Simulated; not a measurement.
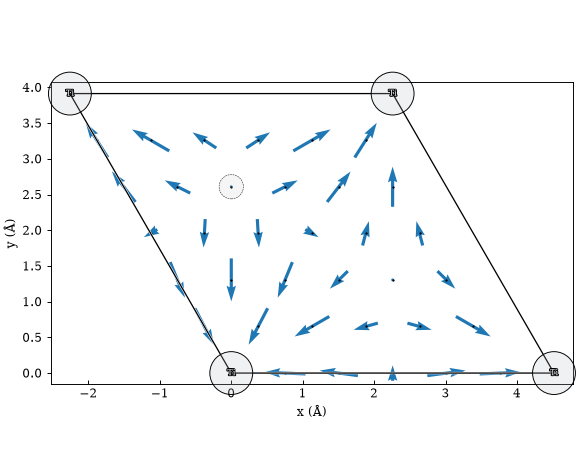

CO on a Ti(111) slab cut from the Im-3m phase, its upper half relaxed before the scan (6 atoms of substrate and one adsorbate in a 1 × 1 cell). 
- CO (O end down) is moved over the surface cell at a fixed height above a rigid substrate; the origin of the map has the adsorbate above Ti6; the height is held at 3.00 Å.
- Places are given modulo a cell vector. The map is drawn in real space over the plane of the surface.
- Grid: 6 × 6 points; 10 points were computed and 26 follow by symmetry.
- With one adsorbate in each 1 × 1 cell, its nearest image is 4.5 Å away, so neighbouring adsorbates interact. At a fixed height the lowest place need not be the adsorption site. The runs have no spin polarisation; a magnetic state may lie lower.
- The calculation used DFT PBE+D3(BJ), scalar-relativistic, plane waves, PAW. Settings: cutoff 420 eV, k-mesh 6×6×1, gaussian smearing 0.1 eV, no spin polarisation.

The picture shows dots at the grid points, arrows along the force (downhill), their lengths compressed, labelled circles for the atoms of the top layer and small ones for the second layer, the outline of one cell of the plane.

Q: The arrows alone are given. Where is the energy lowest?

A: The arrows converge at the top site over a surface Ti atom, (0/6, 0/6) of the cell vectors (read from the interpolated surface).

The energy map of the same scan:

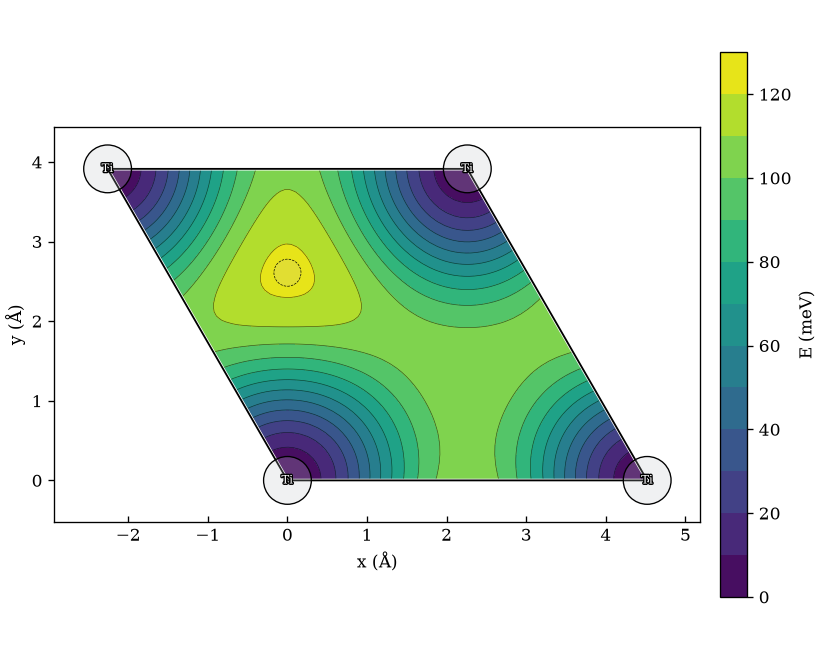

Energies are in meV, from the lowest grid point; between grid points the surface is interpolated.

PAW datasets: the set soft_1.

Timing: the run behind this (8 atoms in its input) took 10 min of wall time on one thread of AMD EPYC 7R43 (Zen 3). Command: `dft run input.yaml --threads 1 --pin off --max-ram 3072MiB --backend cpu --events-out ev --progress --plain --runs-dir out`. The host was shared with other jobs. The program was a development build.
